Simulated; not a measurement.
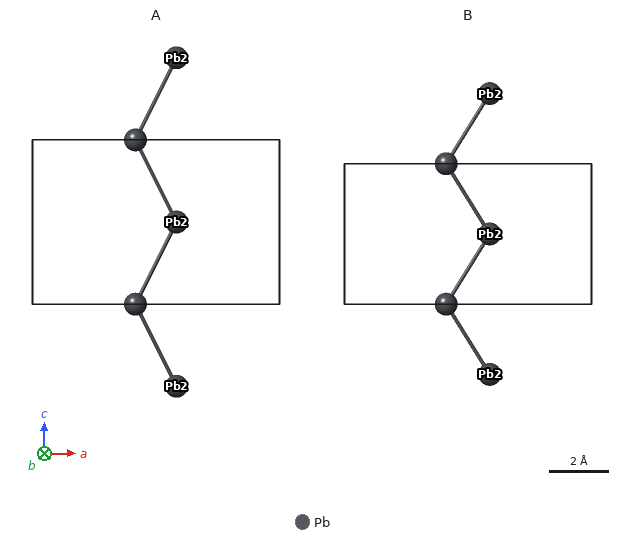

Two geometries of a wire of composition Pb, drawn at one scale. One is the start of a relaxation, the other its converged end. The picture is a ball-and-stick view of the cell of the calculation, with the vacuum cut short, seen along the b axis.

All numbers below come from DFT PBEsol, scalar-relativistic, plane waves, PAW. (plane-wave cutoff 420 eV; k-point mesh 1 × 1 × 12; occupations gaussian; smearing width 0.05 eV; collinear spin; cell relaxed at fixed a, b, alpha, beta, gamma; force threshold 0.01 eV/Å; at most 45 steps)

> Which of the two is the end point?

Structure B is the relaxed one. Case: zigzag chain of atoms. The largest moves relative to the structure's centre, 0.043 Å, are those of Pb atoms. Along the periodic axis the drawn cell goes c 5.652 → 4.831 Å (−14.5 %). Some distances before and after: Pb–Pb 3.159 → 2.843 Å. Among the angles between lasting bonds that change: Pb–Pb–Pb 126.9° → 116.4°. Over 4 accepted moves (5 points after the start) the energy falls by 0.461 eV per cell of the calculation. Largest force component: 0.57 eV/Å at the start, 0.0092 eV/Å at the end. The SCF was repeated once at an unchanged geometry on a basis and grid sized afresh for the cell, which shifted the energy by 0.6 meV per cell of the calculation at most. The program noted that the starting moments weren't kept.

Limits of the set-up: the k-point mesh may be coarse for a cell with partly filled bands.

Timing: the PBEsol cell relaxation behind this (2 atoms in its input) took 37 s of wall time on 2 threads of Arm Neoverse V2, with a peak memory of 0.73 GiB. Launch command: `dft run input.yaml --threads 2 --pin off --max-ram 5120MiB --backend cpu --events-out ev --progress --plain --runs-dir out`. The host was shared with other jobs. The program was a development build.
